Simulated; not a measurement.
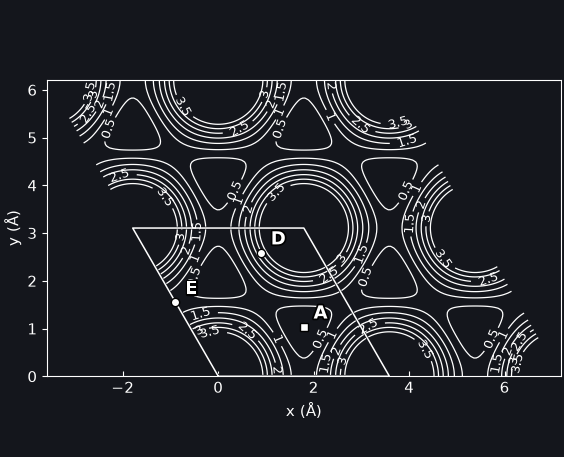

A bilayer of two Ti₂Te₂P sheets, the upper one turned by 180 degrees about the normal (10 atoms in the cell). The upper layer of a bilayer is slid over the lower one; relaxed at each slide: nothing; the origin of the map has Te6 above Te5; the distance between the facing planes is held at 3.73 Å. Places are given modulo a cell vector. The map is drawn in real space over the plane of the slide. The grid has 6 × 6 points; 7 points were computed and 29 follow by symmetry. All energies are given in meV/Å² relative to the lowest grid point. At a held distance the lowest stacking need not be the one that binds best once the distance relaxes. Level of theory: DFT PBE+D3(BJ), scalar-relativistic, plane waves, PAW. Settings: cutoff 420 eV, k-mesh 9×9×1, gaussian smearing 0.1 eV, no spin polarisation.

The picture shows contour lines labelled in meV/Å² (none above 3.5), the outline of one cell of the 2 × 2 shown, lettered points. Between grid points the surface is interpolated.

Rank the lettered points by energy, lowest first.

A (0.00 meV/Å²), E (0.69 meV/Å²), D (2.94 meV/Å²).

What kind of point is each of A, D, E: minimum, saddle, maximum or slope?

A: minimum; D: on a slope; E: saddle point. (In these two coordinates alone; a stationary point may lie a little off the grid point.)

Timing: the run behind this (10 atoms in its input) took 6.4 min (wall time) on one thread of Intel Xeon Platinum 8259CL (Skylake/Cascade Lake). The command was `dft run input.yaml --threads 1 --pin off --max-ram 3072MiB --backend cpu --events-out ev --progress --plain --runs-dir out`. The host was shared, and the program was a development build.
